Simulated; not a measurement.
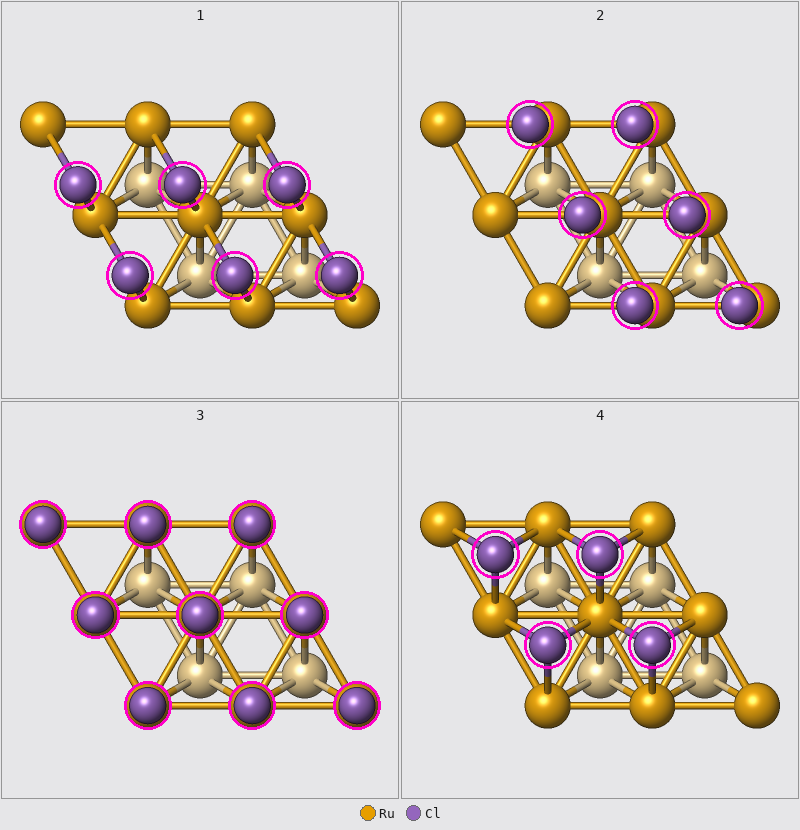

Cl on a Ru(001) slab cut from the P6_3/mmc phase, its upper half relaxed before the scan (5 atoms of substrate and one adsorbate in a 1 × 1 cell). Cl is moved over the surface cell; relaxed at each place: the height of the adsorbate's atoms; substrate rigid; the origin of the map has the adsorbate above Ru5. Places are given modulo a cell vector. The map is drawn in real space over the plane of the surface. Grid: 6 × 6 points; 10 points were computed and 26 follow by symmetry. Energies: eV, counted from the lowest grid point. With one adsorbate in each 1 × 1 cell, its nearest image is 2.7 Å away, so neighbouring adsorbates interact. The calculation used an electronic-structure code, DFT PBE, scalar-relativistic, plane waves, PAW. Settings: cutoff 420 eV, k-mesh 12×12×1, gaussian smearing 0.1 eV, no spin polarisation.

The numbered pictures are structures from this grid. Rings mark the moved atoms.

**Rank them by energy, lowest first.**

3, at the top site over a surface Ru atom, (0/6, 0/6) of the cell vectors: 0.000 eV; 2, at (5/6, 0/6) of the cell vectors [nearest 1 Ru at 2.33 Å]: 0.159 eV; 4, at a threefold hollow, (2/6, 4/6) of the cell vectors: 0.284 eV; 1, at (0/6, 2/6) of the cell vectors [nearest 1 Ru at 2.42 Å]: 0.391 eV.

The map, with the structures marked:

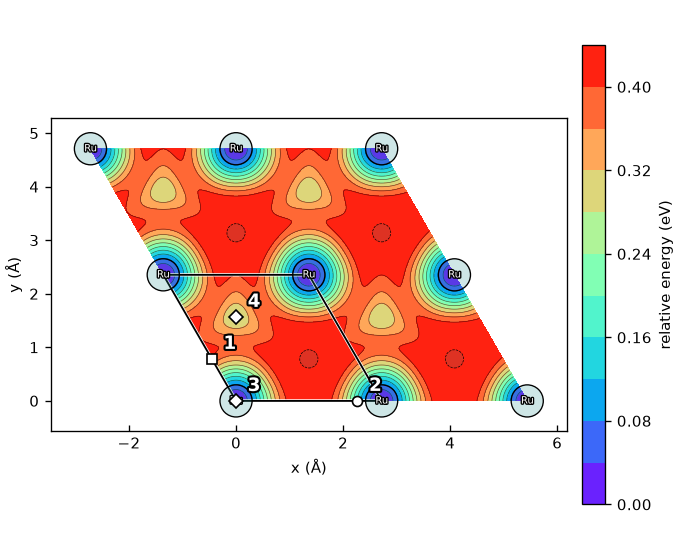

Drawn: filled contours, labelled circles for the atoms of the top layer and small ones for the second layer, the outline of one cell of the 2 × 2 shown. Between grid points the surface is interpolated.

PAW datasets: the set soft_1.

Cost: the run behind this (6 atoms in its input) took 22 min on 2 threads of Arm Neoverse N1. The command was `dft run input.yaml --threads 2 --pin off --max-ram 6144MiB --backend cpu --events-out ev --progress --plain --runs-dir out`. The host was shared with other jobs. The program was a development build.
